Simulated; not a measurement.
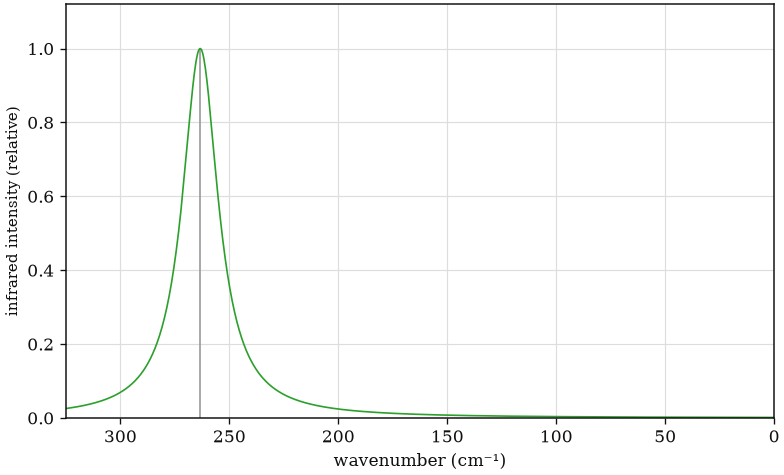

Plotted: infrared spectrum of the zone-centre phonons. Lines are broadened by Lorentzians of 20 cm⁻¹ full width; the spectrum is scaled to its strongest line. These are zero-field (TO) frequencies; inactive modes don't show.

Calculation: infrared-active and silent optical phonons at the zone centre of an insulator with atoms at rest in the given cell, intensity summed over the level, zero macroscopic field, imaginary frequencies are negative; PAW. Level: LDA, no spin polarisation.

For which of these solids was it computed?
A. BN, Fmm2 (No. 42), 8.8 Å³/atom
B. YOF, R-3m (No. 166), 12.5 Å³/atom
C. CaF₂, Fm-3m (No. 225), 12.8 Å³/atom

Answer. C, CaF₂: strongest line at 263.4, highest clear line at 263.4 cm⁻¹. The others give: BN, strongest line at 1387.5, highest clear line at 1387.5 cm⁻¹; YOF, strongest line at 431.0, highest clear line at 492.2 cm⁻¹.

Timing: 3 timed runs behind this (LDA phonon) took 32 to 51 s of wall time each, on 1 to 2 threads of AMD EPYC 9R45 (Zen 5) or Intel Xeon Platinum 8375C (Ice Lake). The hosts were shared, so the times are rough. The program was a development build.
